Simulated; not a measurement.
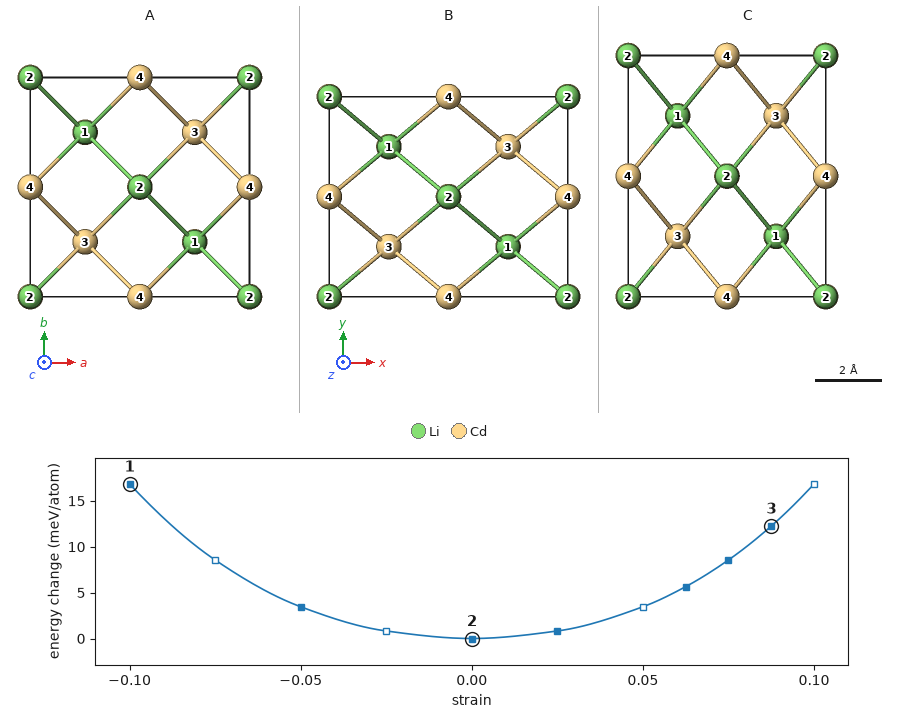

A scan of a crystal of LiCd (Fd-3m): the cell is strained along x and oppositely along y, with the atoms kept at their fractional coordinates. x, y and z are the Cartesian axes of the input. The frames are shuffled; the numbered points of the plot belong to them. Hollow markers are points alike by symmetry, not computed again. A ball-and-stick model of the conventional cell (4 times the calculation's cell), seen along the c axis. Lengths and directions refer to the drawn axes.

Theory: DFT r2SCAN, scalar-relativistic, plane waves, PAW. (plane-wave cutoff 500 eV; k-point mesh 12 × 12 × 12; occupations gaussian; smearing width 0.15 eV; no spin polarisation). Energies (free energies at the smearing named) are counted from the relaxed crystal.

Q: Match the frames to the points.

A: Point 1 is frame C (the strain −0.10, 16.8 meV/atom); 2 is frame A (the strain 0.00, 0.0 meV/atom); 3 is frame B (the strain 0.0875, 12.3 meV/atom). Of the computed points the lowest is at the strain 0.00, 0.0 meV/atom. The end points stand at 16.8 meV/atom (−0.10) and 16.8 meV/atom (0.10). The distortion takes the space group from Fd-3m to Fddd. At the strain −0.10 the cell of the drawing goes a 6.671 → 6.004 Å, b 6.671 → 7.339 Å.

Time and hardware: 7 of the runs behind this (r2SCAN single point; inputs of 4 atoms) took 14 to 58 s of wall time each (median 53 s), on one thread of Arm Neoverse V2. Launch command: `dft run input.yaml --threads 1 --pin off --max-ram 2560MiB --backend cpu --events-out ev --progress --plain --runs-dir out`. The hosts were shared with other jobs. The program was a development build.
